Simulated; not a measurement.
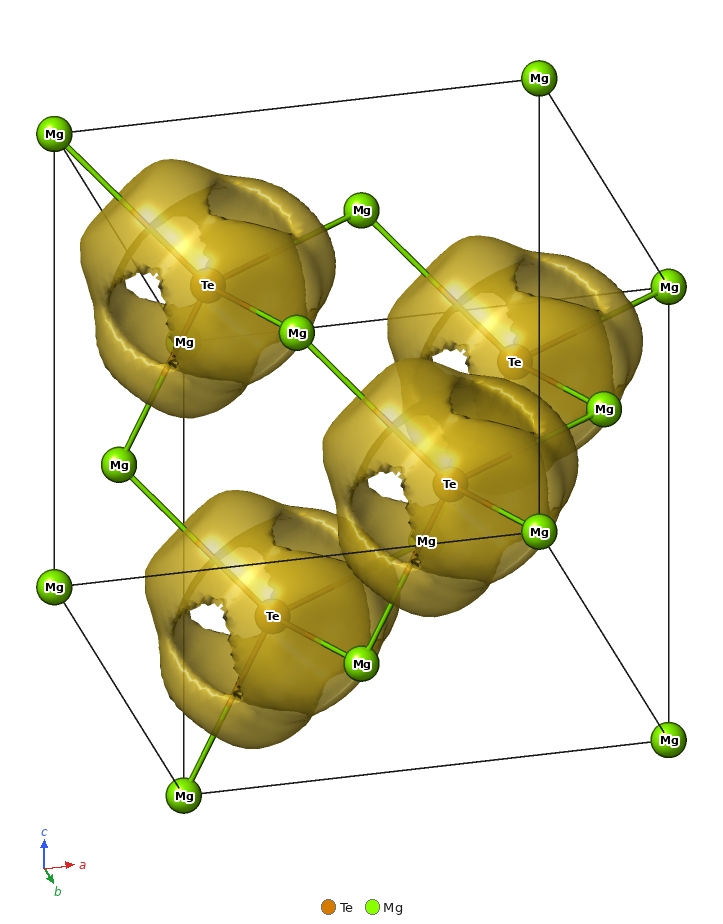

MgTe. Isosurface of the electron localisation function at 0.7 (yellow), seen at an oblique angle. Only the valence region is drawn (cores and ρ < 0.01 e/Å³ removed). Sticks mark near contacts.

Space group F-43m; a cell that goes back to a database of computed crystals (as listed there, or changed since), not necessarily the ambient phase.

Level of theory: Kohn-Sham DFT of a periodic cell, HSE06, built-in PAW.

Core electrons are frozen (PAW), and the valence fields are smoothed inside the atomic spheres.

```cif
data_structure
_symmetry_space_group_name_H-M 'P 1'
_symmetry_Int_Tables_number 1
_cell_length_a 6.5908
_cell_length_b 6.5908
_cell_length_c 6.5908
_cell_angle_alpha 90.000
_cell_angle_beta 90.000
_cell_angle_gamma 90.000
_cell_volume 286.29
loop_
_atom_site_label
_atom_site_type_symbol
_atom_site_fract_x
_atom_site_fract_y
_atom_site_fract_z
_atom_site_occupancy
Te1 Te 0.25000 0.75000 0.25000 1
Te2 Te 0.75000 0.75000 0.75000 1
Te3 Te 0.75000 0.25000 0.25000 1
Te4 Te 0.25000 0.25000 0.75000 1
Mg1 Mg 0.50000 0.50000 0.00000 1
Mg2 Mg 0.00000 0.50000 0.50000 1
Mg3 Mg 0.00000 0.00000 0.00000 1
Mg4 Mg 0.50000 0.00000 0.50000 1
```

What do the ELF domains correspond to?

The surface consists of four regions wrapped around Te (the valence shell of each), counted in one cell of 8 atoms. Regions shared between cells count once. Along the contacts the grid gives the following. Mg–Te (2.85 Å): the ELF peaks at about 0.85 in the valence shell of Te, 1.5 Å from its nucleus, and is about 0.85 at the midpoint.

Time and hardware: the HSE06 single point behind this (2 atoms in its input) took 7.4 s of wall time on one NVIDIA H100 GPU, with 2 threads of AMD EPYC 7R13 (Zen 3). The host was shared, so the time is rough. The program was a development build.
